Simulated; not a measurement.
Given this structure:

```yaml
crystal:
  lattice:
    - [4.41807, 0.00000, 0.00000]
    - [0.00000, 4.41807, 0.00000]
    - [0.00000, 0.00000, 4.41807]
  atoms:
    - { symbol: Nb, position: [0.50000, 0.00000, 0.00000] }
    - { symbol: N, position: [0.00000, 0.00000, 0.00000] }
    - { symbol: Nb, position: [0.50000, 0.50000, 0.50000] }
    - { symbol: N, position: [0.00000, 0.50000, 0.50000] }
    - { symbol: Nb, position: [0.00000, 0.00000, 0.50000] }
    - { symbol: N, position: [0.50000, 0.00000, 0.50000] }
    - { symbol: Nb, position: [0.00000, 0.50000, 0.00000] }
    - { symbol: N, position: [0.50000, 0.50000, 0.00000] }
```

> What would you see if this were drawn?

Formula: NbN. The lattice is face-centred cubic and the space group Fm-3m (No. 225). In terms of structure types, this is rock salt (NaCl type). Counting shared atoms by their share gives 4 Nb, 4 N, or 8 atoms. The Nb atoms are each bonded to six N in an octahedral arrangement at 2.21 Å. The N atoms are each bonded to six Nb in an octahedral arrangement at 2.21 Å. Not all metal-metal contacts are counted. The bonds build a three-dimensional framework.

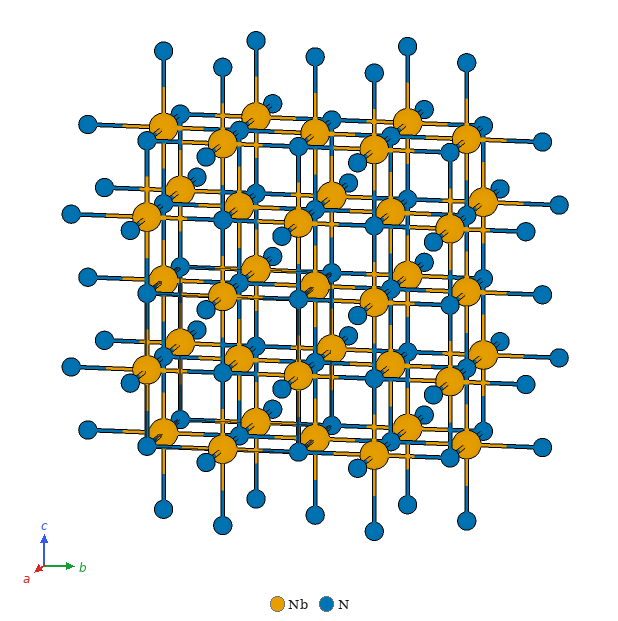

Drawn in the ball-and-stick manner and seen slightly off an axis. The drawing covers 1×2×2 cells, and the solid lines enclose one conventional unit cell. Some neighbours outside the box are added. Colours: niobium orange, nitrogen blue.

Provenance: a structure as deposited in the Crystallography Open Database. The cell was then strained or its atoms displaced on purpose. It went into a calculation with the program.

A run of the calculation behind this (2 atoms in its input) took 27 s (wall time) on one thread of Arm Neoverse V1. Command: `dft run input.yaml --threads 1 --pin off --max-ram 2048MiB --backend cpu --events-out ev --progress --plain --runs-dir out`. The host was shared, so the time is rough. The program was a development build.
